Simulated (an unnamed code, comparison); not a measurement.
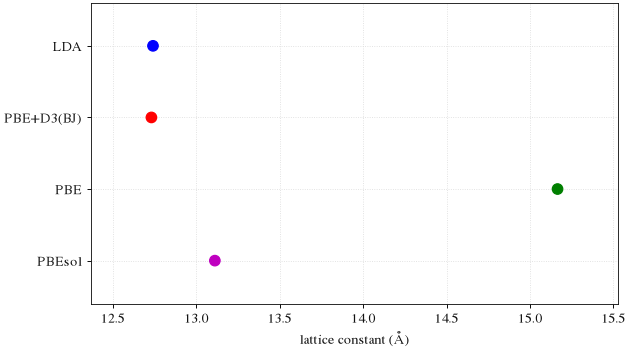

The plot gives the lattice constant c (P6_3/mmc, standard setting) of MoSe₂ (2H hexagonal), space group P6_3/mmc (No. 194) by several levels of theory; the measured value is left out.

Computed with the unnamed code: density functional and related methods for the ideal system with static nuclei, beside a published experiment.

The measurement: X-ray pair distribution function refinement; finely ground powder.

Settings: LDA: 420 eV, k mesh 9×9×2, own relaxed cell; PBE+D3(BJ): 420 eV, k mesh 9×9×2, own relaxed cell; PBE: 420 eV, k mesh 9×9×2, own relaxed cell; PBEsol: 420 eV, k mesh 9×9×2, own relaxed cell.

Q: What does the experiment give, and which level comes nearest?

A: The measured value is 12.9255 Å. About equally near: LDA; PBEsol; PBE+D3(BJ). From nearest to farthest: LDA 12.74 (−1.4 %); PBEsol 13.11 (+1.4 %); PBE+D3(BJ) 12.73 (−1.5 %); PBE 15.17 (+17 %) (values in Å). The measurement lies within the span of the levels: LDA falls short and PBE overshoots, the usual pattern of over- and underbinding; PBE lacks the dispersion attraction, which the corrected levels supply.

Caveats: about the measurement: from PDF fit; sample contains dilute intrinsic defects; about the measurement and the calculation: same stacking-axis lattice constant of the 2H phase; measured at 300 K, computed with static nuclei; runs made as convergence tests (coarser mesh, lower cutoff, thinner slab) are left out here.

Notes kept with the whole set of runs made for this paper; some concern runs or levels that aren't shown here:
- Warning in the output of PBE+D3(BJ), cutoff lowered to 240 eV probe on 6×6×2, PBE+D3(BJ), cutoff lowered to 240 eV prerelax on 9×9×2, PBE+D3(BJ), cutoff lowered to 240 eV relax on 9×9×2: Warning: basis.ecutwfc = 240 eV is below the records' recommended 420 eV, and the density's cutoff is lower with it unless basis.ecutrho_ratio is high enough to keep the records' density cutoff: compare with a run at a higher cutoff
- The levels marked 'coarse k mesh' or 'cutoff lowered' are unconverged on purpose, to show what the saving costs.
- The runs used are flagged as follows: the cutoff lies below the one recommended for the datasets (PBE+D3(BJ), cutoff lowered to 240 eV probe on 6×6×2, PBE+D3(BJ), cutoff lowered to 240 eV prerelax on 9×9×2, PBE+D3(BJ), cutoff lowered to 240 eV relax on 9×9×2).
- A check of the database entry that serves as start cell says: ideal inner coordinates, not refined. It is no reference to that extent; relaxed levels don't depend on it.

Wall-clock times with 6 atoms in the input, where recorded: PBEsol single point, 0.64 s on 4 threads; PBEsol cell relaxation (2 runs), 1.9 to 4.5 s each on 4 threads; PBE+D3(BJ) single point (3 runs), 2 to 5.2 s each on one thread; PBE+D3(BJ) cell relaxation (7 runs), 10 to 61 s each on one thread; LDA cell relaxation, 63 s on 2 threads; PBE cell relaxation, 3.1 min on 2 threads. They ran on various AMD EPYC, Arm Neoverse and Intel Xeon processors. Launch command of the longest: `dft run input.yaml --threads 2 --pin off --max-ram 5120MiB --backend cpu --events-out ev --progress --plain --runs-dir out`. Each time covers all that its run computed. The hosts were shared, so the times are rough. The unnamed code was a development build.
